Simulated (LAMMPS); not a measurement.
## Run report: CdTe, geometry relaxation

CdTe (F-43m, 2 atoms in the cell), computed with classical potential CdTeZnSeHgS0.sw (style sw) (LAMMPS 22 Jul 2025 update 4).

The structure derives from an entry of the Crystallography Open Database. The geometry comes from this level: r2SCAN.

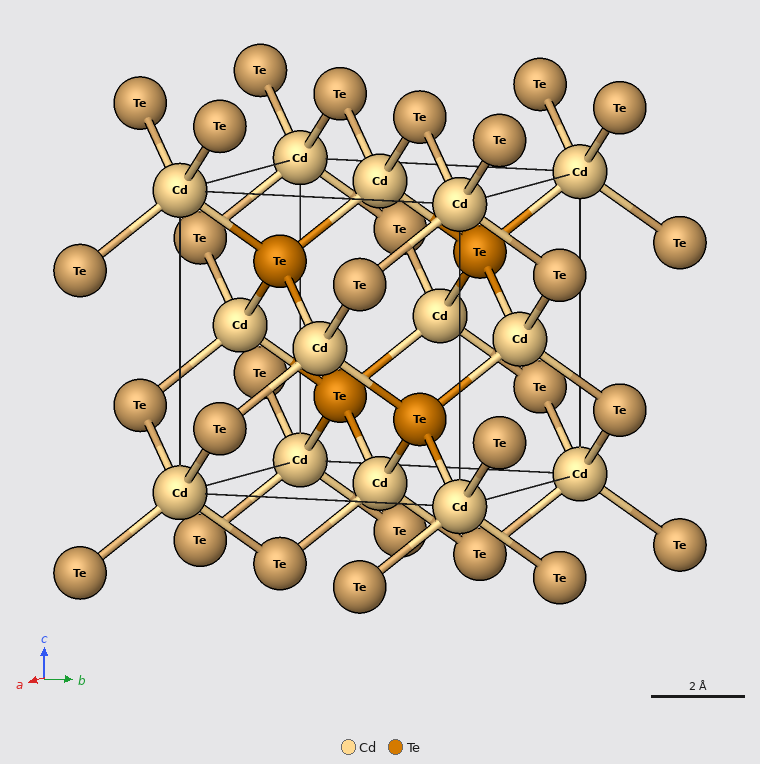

**Figure 1.** The structure as given in the input (ball-and-stick view of the cell 4 times as large as that of the calculation, set on its symmetry axes, seen slightly off an axis; neighbours outside the cell are drawn fainter). Near neighbours in the crystal (not all of them lie inside the picture): Cd has 4 Te at 2.84 Å; Te has 4 Cd at 2.84 Å.

Input:
```
units metal
boundary p p p
atom_style atomic
read_data data.lmp
pair_style sw
pair_coeff * * CdTeZnSeHgS0.sw Cd Te
thermo_style custom step pe press pxx pyy pzz pyz pxz pxy vol fmax
thermo_modify format float %.8f
dump 1 all custom 10 dump.lmp id type x y z fx fy fz
dump_modify 1 sort id format float %.8f
thermo 10
fix 1 all box/relax tri 0.0 vmax 0.001
min_style cg
minimize 0.0 1.0e-6 400 4000
minimize 0.0 1.0e-6 400 4000
unfix 1
undump 1
write_dump all custom end.lmp id type x y z modify sort id format float %.8f
run 0
```

File data.lmp:
```
crystal

2 atoms
2 atom types

0.0 4.63848082 xlo xhi
0.0 4.01704223 ylo yhi
0.0 3.78730373 zlo zhi
2.31924041 2.31924041 1.33901408 xy xz yz

Masses

1 112.4140
2 127.6000

Atoms

1 1 4.63848082 0.00000000 0.00000000
2 2 2.31924041 1.33901408 0.94682593
```

Run on 1 thread of Intel Xeon @ 2.50GHz (Skylake/Cascade Lake), 189 GiB of memory available, shared host.

Run as:
```bash
lmp -in in.lmp -log none -nocite
```

The program's output:
```
using 1 OpenMP thread(s) per MPI task
Reading data file ...
  triclinic box = (0 0 0) to (4.6384808 4.0170422 3.7873037) with tilt (2.3192404 2.3192404 1.3390141)
WARNING: Triclinic box skew is large. LAMMPS will run inefficiently. (src/src/domain.cpp:221)
  1 by 1 by 1 MPI processor grid
  reading atoms ...
  2 atoms
  read_data CPU = 0.005 seconds
Neighbor list info ...
  max neighbors/atom: 2000, page size: 100000
  master list distance cutoff = 6.6320004
  ghost atom cutoff = 6.6320004
  binsize = 3.3160002, bins = 3 2 2
  1 neighbor lists, perpetual/occasional/extra = 1 0 0
  (1) pair sw, perpetual
      attributes: full, newton on
      pair build: full/bin/atomonly
      stencil: full/bin/3d
      bin: standard
Setting up cg style minimization ...
  Unit style    : metal
  Current step  : 0
WARNING: Energy due to 6 extra global DOFs will be included in minimizer energies
 (src/src/min.cpp:222)
Per MPI rank memory allocation (min/avg/max) = 4.208 | 4.208 | 4.208 Mbytes
   Step         PotEng         Press           Pxx            Pyy            Pzz            Pyz            Pxz            Pxy           Volume          Fmax
         0  -4.34335829 -15144.97890540 -15144.97891939 -15144.97870654 -15144.97909028 -0.00033914 -0.00000000 0.00000000 70.56872942 0.00000002
        10  -4.35516097 -3405.21964280 -3608.99538509 -3200.80845579 -3405.85508752 -631.38528546 -1248.29324453 -1676.36531280 68.51406438 0.03600241
        20  -4.35599867 -5.37542736 -9.73991445 -0.70794050 -5.67842711 6.81620405 -2.34104490 -2.76844935 67.96237809 0.00031904
        30  -4.35599869 0.00594689 -0.00875659 0.02143107 0.00516620 -0.04221292 0.02532438 0.05343212 67.96151991 0.00000085
        33  -4.35599869 0.00137201 0.00809183 -0.00542736 0.00145156 0.00641272 -0.00237847 -0.00215344 67.96152063 0.00000026
Loop time of 0.00156159 on 1 procs for 33 steps with 2 atoms

47.6% CPU use with 1 MPI tasks x 1 OpenMP threads

Minimization stats:
  Stopping criterion = force tolerance
  Energy initial, next-to-last, final =
     -4.34335828620366  -4.35599869300547  -4.35599869300551
  Force two-norm initial, final = 1.155397 6.6345528e-07
  Force max component initial, final = 0.66706879 3.4757541e-07
  Final line search alpha, max atom move = 1 3.4757541e-07
  Iterations, force evaluations = 33 50

MPI task timing breakdown:
Section |  min time  |  avg time  |  max time  |%varavg| %total
---------------------------------------------------------------
Pair    | 0.00086469 | 0.00086469 | 0.00086469 |   0.0 | 55.37
Neigh   | 0          | 0          | 0          |   0.0 |  0.00
Comm    | 0.00010289 | 0.00010289 | 0.00010289 |   0.0 |  6.59
Output  | 0.00012905 | 0.00012905 | 0.00012905 |   0.0 |  8.26
Modify  | 0          | 0          | 0          |   0.0 |  0.00
Other   |            | 0.000465   |            |       | 29.78

Nlocal:              2 ave           2 max           2 min
Histogram: 1 0 0 0 0 0 0 0 0 0
Nghost:            187 ave         187 max         187 min
Histogram: 1 0 0 0 0 0 0 0 0 0
Neighs:              0 ave           0 max           0 min
Histogram: 1 0 0 0 0 0 0 0 0 0
FullNghs:           68 ave          68 max          68 min
Histogram: 1 0 0 0 0 0 0 0 0 0

Total # of neighbors = 68
Ave neighs/atom = 34
Neighbor list builds = 0
Dangerous builds = 0
Setting up cg style minimization ...
  Unit style    : metal
  Current step  : 33
WARNING: Energy due to 6 extra global DOFs will be included in minimizer energies
 (src/src/min.cpp:222)
Per MPI rank memory allocation (min/avg/max) = 5.459 | 5.459 | 5.459 Mbytes
   Step         PotEng         Press           Pxx            Pyy            Pzz            Pyz            Pxz            Pxy           Volume          Fmax
        33  -4.35599869 0.00137201 0.00809183 -0.00542736 0.00145156 0.00641272 -0.00237847 -0.00215344 67.96152063 0.00000026
        34  -4.35599869 -0.00017375 -0.00082053 0.00047403 -0.00017475 0.00123375 0.00027305 0.00149506 67.96152088 0.00000004
Loop time of 0.00254015 on 1 procs for 1 steps with 2 atoms

14.0% CPU use with 1 MPI tasks x 1 OpenMP threads

Minimization stats:
  Stopping criterion = force tolerance
  Energy initial, next-to-last, final =
     -4.35599869300551  -4.35599869300551  -4.35599869300551
  Force two-norm initial, final = 6.5798861e-07 1.2059918e-07
  Force max component initial, final = 3.4324111e-07 7.3228385e-08
  Final line search alpha, max atom move = 1 7.3228385e-08
  Iterations, force evaluations = 1 2

MPI task timing breakdown:
Section |  min time  |  avg time  |  max time  |%varavg| %total
---------------------------------------------------------------
Pair    | 6.2119e-05 | 6.2119e-05 | 6.2119e-05 |   0.0 |  2.45
Neigh   | 0          | 0          | 0          |   0.0 |  0.00
Comm    | 1.2664e-05 | 1.2664e-05 | 1.2664e-05 |   0.0 |  0.50
Output  | 0          | 0          | 0          |   0.0 |  0.00
Modify  | 0          | 0          | 0          |   0.0 |  0.00
Other   |            | 0.002465   |            |       | 97.06

Nlocal:              2 ave           2 max           2 min
Histogram: 1 0 0 0 0 0 0 0 0 0
Nghost:            187 ave         187 max         187 min
Histogram: 1 0 0 0 0 0 0 0 0 0
Neighs:              0 ave           0 max           0 min
Histogram: 1 0 0 0 0 0 0 0 0 0
FullNghs:           68 ave          68 max          68 min
Histogram: 1 0 0 0 0 0 0 0 0 0

Total # of neighbors = 68
Ave neighs/atom = 34
Neighbor list builds = 0
Dangerous builds = 0
WARNING: No fixes with time integration, atoms won't move
Setting up Verlet run ...
  Unit style    : metal
  Current step  : 34
  Time step     : 0.001
Per MPI rank memory allocation (min/avg/max) = 3.083 | 3.083 | 3.083 Mbytes
   Step         PotEng         Press           Pxx            Pyy            Pzz            Pyz            Pxz            Pxy           Volume          Fmax
        34  -4.35599869 -0.00017375 -0.00082053 0.00047403 -0.00017475 0.00123375 0.00027305 0.00149506 67.96152088 0.00000004
Loop time of 1.036e-06 on 1 procs for 0 steps with 2 atoms

193.1% CPU use with 1 MPI tasks x 1 OpenMP threads

MPI task timing breakdown:
Section |  min time  |  avg time  |  max time  |%varavg| %total
---------------------------------------------------------------
Pair    | 0          | 0          | 0          |   0.0 |  0.00
Neigh   | 0          | 0          | 0          |   0.0 |  0.00
Comm    | 0          | 0          | 0          |   0.0 |  0.00
Output  | 0          | 0          | 0          |   0.0 |  0.00
Modify  | 0          | 0          | 0          |   0.0 |  0.00
Other   |            | 1.036e-06  |            |       |100.00

Nlocal:              2 ave           2 max           2 min
Histogram: 1 0 0 0 0 0 0 0 0 0
Nghost:            187 ave         187 max         187 min
Histogram: 1 0 0 0 0 0 0 0 0 0
Neighs:              0 ave           0 max           0 min
Histogram: 1 0 0 0 0 0 0 0 0 0
FullNghs:           68 ave          68 max          68 min
Histogram: 1 0 0 0 0 0 0 0 0 0

Total # of neighbors = 68
Ave neighs/atom = 34
Neighbor list builds = 0
Dangerous builds = 0
```

Trajectory as extended XYZ (Å, eV, eV/Å), 6 frames, from step=0 to step=34:
```
2
Lattice="4.6385 0.0000 0.0000 2.3192 4.0170 0.0000 2.3192 1.3390 3.7873" Properties=species:S:1:pos:R:3:forces:R:3 step=0 energy=-4.34336 pressure_GPa=-1.51
Cd    0.0000    0.0000    0.0000    0.0000   0.0000   0.0000
Te    2.3192    1.3390    0.9468    0.0000   0.0000   0.0000
2
Lattice="4.5921 0.0000 0.0000 2.3123 3.9785 0.0000 2.3139 1.3371 3.7502" Properties=species:S:1:pos:R:3:forces:R:3 step=10 energy=-4.35516 pressure_GPa=-0.34
Cd    0.0239    0.0195    0.0186    0.0360   0.0089  -0.0002
Te    2.3271    1.3480    0.9561   -0.0360  -0.0089   0.0002
2
Lattice="4.5807 0.0000 0.0000 2.2903 3.9669 0.0000 2.2903 1.3221 3.7401" Properties=species:S:1:pos:R:3:forces:R:3 step=20 energy=-4.35600 pressure_GPa=-0.00
Cd    0.0289    0.0250    0.0236    0.0003   0.0001   0.0000
Te    2.3192    1.3473    0.9586   -0.0003  -0.0001   0.0000
2
Lattice="4.5806 0.0000 0.0000 2.2903 3.9669 0.0000 2.2903 1.3223 3.7401" Properties=species:S:1:pos:R:3:forces:R:3 step=30 energy=-4.35600 pressure_GPa=0.00
Cd    0.0289    0.0250    0.0236    0.0000   0.0000   0.0000
Te    2.3192    1.3474    0.9586    0.0000   0.0000   0.0000
2
Lattice="4.5806 0.0000 0.0000 2.2903 3.9669 0.0000 2.2903 1.3223 3.7401" Properties=species:S:1:pos:R:3:forces:R:3 step=33 energy=-4.35600 pressure_GPa=0.00
Cd    0.0289    0.0250    0.0236    0.0000   0.0000   0.0000
Te    2.3192    1.3474    0.9586    0.0000   0.0000   0.0000
2
Lattice="4.5806 0.0000 0.0000 2.2903 3.9669 0.0000 2.2903 1.3223 3.7401" Properties=species:S:1:pos:R:3:forces:R:3 step=34 energy=-4.35600 pressure_GPa=-0.00
Cd    6.8999    1.3474    3.7637    0.0000   0.0000   0.0000
Te    2.3192    1.3474    0.9586    0.0000   0.0000   0.0000
```

Key numbers:

| quantity | value |
| --- | --- |
| outcome | converged |
| space group (tolerance 0.01 Å) | F-43m (216) |
| potential energy | −4.3560 eV |
| pressure | 0.00 GPa |
| final volume | 67.96 Å³ |
| final cell | a = 4.581 Å, b = 4.581 Å, c = 4.581 Å, α = 60.00°, β = 60.00°, γ = 60.00° |
| wall time | 0.59 s |
| peak memory | 0.027 GiB |
